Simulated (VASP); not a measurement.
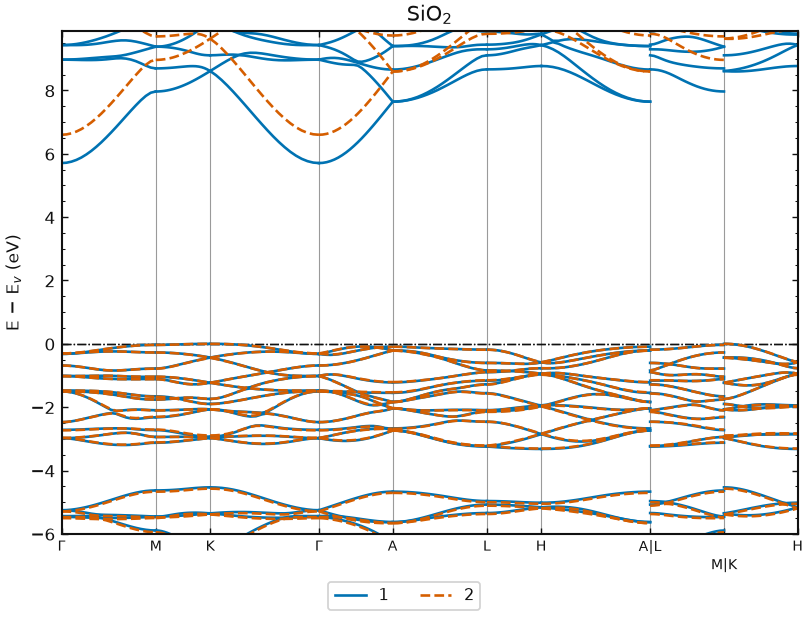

Band structures of SiO2, space group P3_221, 9 atoms in the cell (a = 4.917 Å, c = 5.432 Å (hexagonal axes)), by two methods on the same cell. Each is counted from its own valence-band top.

Q: Which curve is which? The methods: r2SCAN, LDA.

A: 1 is LDA; 2 is r2SCAN. LDA gives a gap of 5.71 eV along the path and r2SCAN gives a gap of 6.60 eV along the path.

Settings. LDA: VASP PAW LDA potentials, release 64 (Si, O), no spin polarisation, no spin-orbit coupling, 6×6×6 k mesh, 520 eV cutoff, Gaussian smearing of 0.02 eV (VASP 6.6.1). r2SCAN: VASP PAW PBE potentials, release 64 (Si, O), no spin polarisation, no spin-orbit coupling, 6×6×6 k mesh, 520 eV cutoff, Gaussian smearing of 0.02 eV (VASP 6.6.1).

LDA, GGA and most meta-GGA functionals understate gaps. r2SCAN: the PAW data sets were made with another functional.

Wall-clock times with 9 atoms in the input: LDA band structure, 2.8 min; r2SCAN band structure, 7 min. They ran on 2 MPI ranks of Intel Xeon 6975P-C (Granite Rapids). Each time covers all that its run computed. The hosts were shared, so the times are rough.
